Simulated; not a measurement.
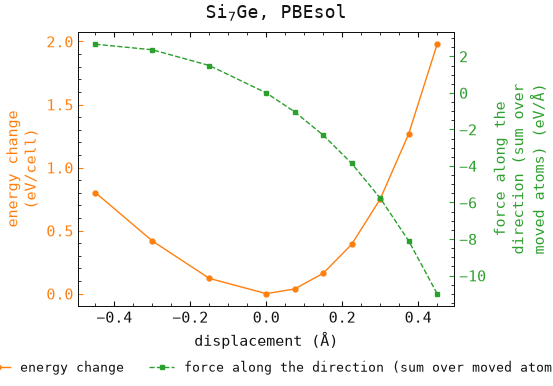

The figure shows the energy change and force along the direction (sum over moved atoms) against displacement for Si₇Ge, space group P-43m (No. 215).

Structure:
```yaml
crystal:
  lattice:
    - [5.46540, 0.00000, 0.00000]
    - [0.00000, 5.46540, 0.00000]
    - [0.00000, 0.00000, 5.46540]
  atoms:
    - { symbol: Si, position: [0.25262, 0.25262, 0.25262] }
    - { symbol: Si, position: [0.00000, 0.50000, 0.50000] }
    - { symbol: Si, position: [0.50000, 0.50000, 0.00000] }
    - { symbol: Si, position: [0.50000, 0.00000, 0.50000] }
    - { symbol: Si, position: [0.74738, 0.25262, 0.74738] }
    - { symbol: Si, position: [0.74738, 0.74738, 0.25262] }
    - { symbol: Si, position: [0.25262, 0.74738, 0.74738] }
    - { symbol: Ge, position: [0.00000, 0.00000, 0.00000] }
```

Method: one atom of a crystal moved along a line, all else fixed, by plane-wave density functional theory with PAW datasets, free energies less that of the undisturbed cell; scalar-relativistic. Level: PBEsol, no spin polarisation.

wave cutoff 420 eV; k mesh 6×6×6; occupations Gaussian; smearing width 0.03 eV; k shift (0, 0, 0) (mesh steps); start as given; moved atom 8; direction (0.5774, 0.5774, 0.5774) (Cartesian unit vector).

> Is the starting structure at a minimum along this coordinate?

Yes: the energy rises on both sides of the starting structure, which is therefore a minimum along this path.

> What does the force along the direction (sum over moved atoms) do across the range?

It falls from 2.7 eV/Å at displacement −0.450 Å to −11.0 eV/Å at 0.450 Å, and changes sign near 0.00 Å.

> What does the calculation give for the harmonic force constant k (E = k x²/2 near the start)?

12.5 eV/Å².

Caveats: reference crystal is not relaxed.

Time and hardware: 10 of the runs behind this (PBEsol single point; inputs of 8 atoms) took 4.2 to 12 s of wall time each (median 8.9 s), on 2 threads of Arm Neoverse V1 or Arm Neoverse V2. Launch command: `dft run input.yaml --threads 2 --pin off --max-ram 5120MiB --backend cpu --events-out ev --progress --plain --runs-dir out`. The hosts were shared, so the times are rough. The program was a development build.
